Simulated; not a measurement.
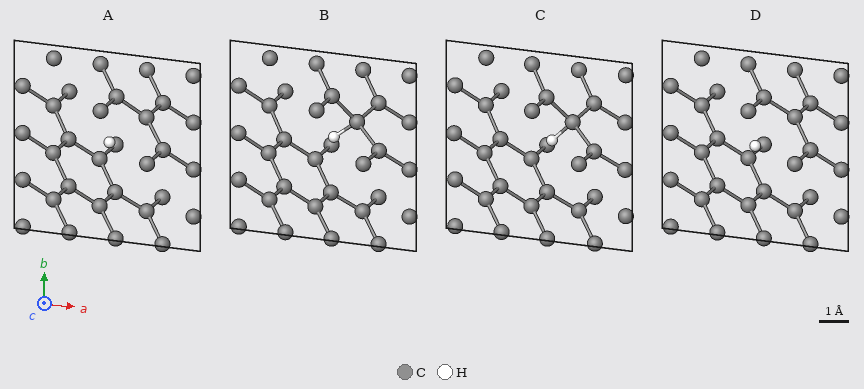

4 geometries from one relaxation of a defect cell of composition HC32, in shuffled order. Style: ball-and-stick. Shown: the cell of the calculation (origin shifted), along the c axis.

Case: H interstitial, charge +0, atoms relaxed.

All numbers below come from DFT PBE+D3(BJ), scalar-relativistic, plane waves, PAW. Set-up: plane-wave cutoff 420 eV; k-point mesh 2 × 2 × 2; occupations gaussian; smearing width 0.02 eV; mesh shifted by (0.5, 0.5, 0.5); collinear spin; atoms relaxed in a fixed cell; force threshold 0.02 eV/Å; at most 60 steps.

> Put them in the order of the run, from the start to the converged end.

D, A, B, C. They are steps 0, 1, 3, 8, at +1.437 eV per cell of the calculation, +1.160 eV per cell of the calculation, +0.143 eV per cell of the calculation relative to the last. Over 6 accepted moves (8 points after the start) the energy falls by 1.437 eV per cell of the calculation. The largest force component goes from 1.1 to 0.012 eV/Å. The line search rejected the trial step at point 5 of the run, counted from 0. 1 step only repeated the SCF at the same geometry. The H atom moves most: 0.50 Å along [2 1 1]. By element the largest moves are H 0.50 Å, C 0.33 Å. The cell stays as it was. Among the contacts that change: C–H 1.922 → 1.119 Å, C–C 1.423 → 1.487 Å, C–C 1.423 → 1.404 Å, C–C 1.423 → 1.433 Å. New near contacts form: C–H (1.92 → 1.12 Å). Among the angles between lasting bonds that change: C–C–C 120.0° → 116.1°. Cost: 48 s on 4 threads of Intel(R) Xeon(R) 6975P-C (Granite Rapids), with other jobs on the host, peak memory 0.96 GiB.

Limits of the set-up: the periodic images lie only 6.6 Å apart, so the values are limited by the cell's size.
